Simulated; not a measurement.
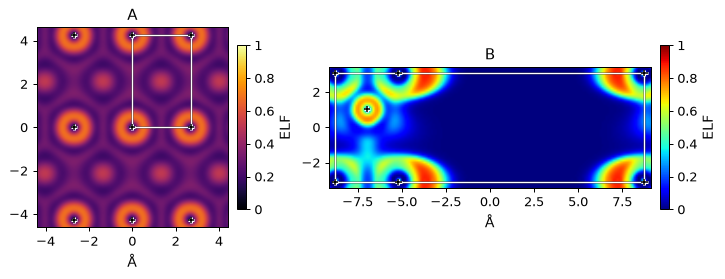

The ELF of 2 systems, each on a plane through atoms (crosses mark nuclei in the plane).

Computed with an electronic-structure code, DFT r2SCAN, scalar-relativistic, plane waves, PAW.

System 1: Ru, the (100) plane of the conventional cell. Space group P6₃/mmc; a cell that goes back to a database of computed crystals (as listed there, or changed since), not necessarily the ambient phase; computed without spin polarisation.

```
Ru
1.0
     2.70246    0.00000    0.00000
    -1.35123    2.34040    0.00000
     0.00000    0.00000    4.26584
Ru
2
Direct
  0.33333 0.66667 0.25000
  0.66667 0.33333 0.75000
```

System 2: Te2Mo, the (110) plane of the conventional cell. Space group P-6m2; a cell that goes back to a database of computed crystals (as listed there, or changed since), not necessarily the ambient phase; computed without spin polarisation.

```
Te Mo
1.0
     3.56126    0.00000    0.00000
    -1.78063    3.08414    0.00000
     0.00000    0.00000   17.52380
Te Mo
2 1
Direct
  0.33333 0.66667 0.89791
  0.33333 0.66667 0.10209
  0.00000 0.00000 0.00000
```

Question: Which map belongs to which system?

Answer: Panel A is system 1, Ru: the plane holds Ru. Ru–Ru (2.70 Å): the ELF is about 0.30 at the midpoint. Panel B is system 2, Te2Mo: the plane holds Te and Mo. Te–Mo (2.73 Å): the ELF is about 0.60 at the midpoint.

Time and hardware: of two timed runs behind this (r2SCAN cell relaxation; inputs of 2 to 3 atoms), the shorter took 53 s of wall time and the longer 72 s, on one thread of Arm Neoverse V2 or Intel Xeon 6975P-C (Granite Rapids). Launch command: `dft run input.yaml --threads 1 --pin off --max-ram 2560MiB --backend cpu --events-out ev --progress --plain --runs-dir out`. The hosts were shared with other jobs. The program was a development build.
